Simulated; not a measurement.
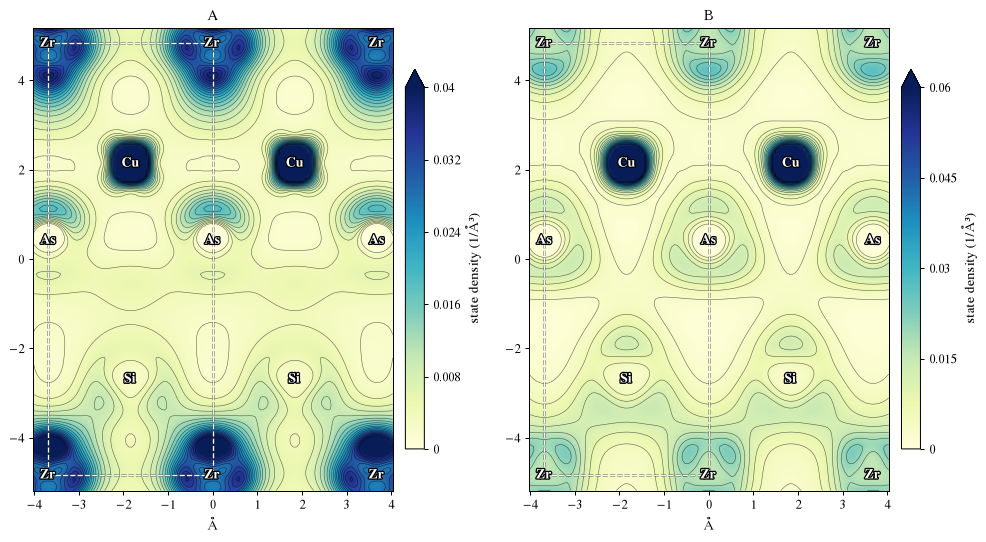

ZrCuSiAs: densities of the states in two energy windows, on the (010) plane of the conventional cell.

Space group P4/nmm. The cell comes from a database of computed structures, not from a measurement.

The calculation used DFT PBE, scalar-relativistic, plane waves, PAW.

In a PAW calculation such maps are meaningful between the atoms, not at the nuclei.

The windows, about the Fermi level, are −1.2 to 0.0 eV and 0.0 to +1.2 eV. Which panel shows which?

Panel A: 0.0 to +1.2 eV, the empty states just over the Fermi level, mainly Zr 4d (60 %), As 4p (10 %) and Si 3p (10 %).
Panel B: −1.2 to 0.0 eV, the filled states just under the Fermi level, mainly Zr 4d (40 %), As 4p (25 %) and Si 3p (20 %).
The characters are Löwdin shares on a minimal set of atomic orbitals.

Run times: of two timed runs behind this (inputs of 8 atoms), the shorter took 52 s of wall time and the longer 83 s, on 2 threads of Arm Neoverse N1. The hosts were shared, and the program was a development build.
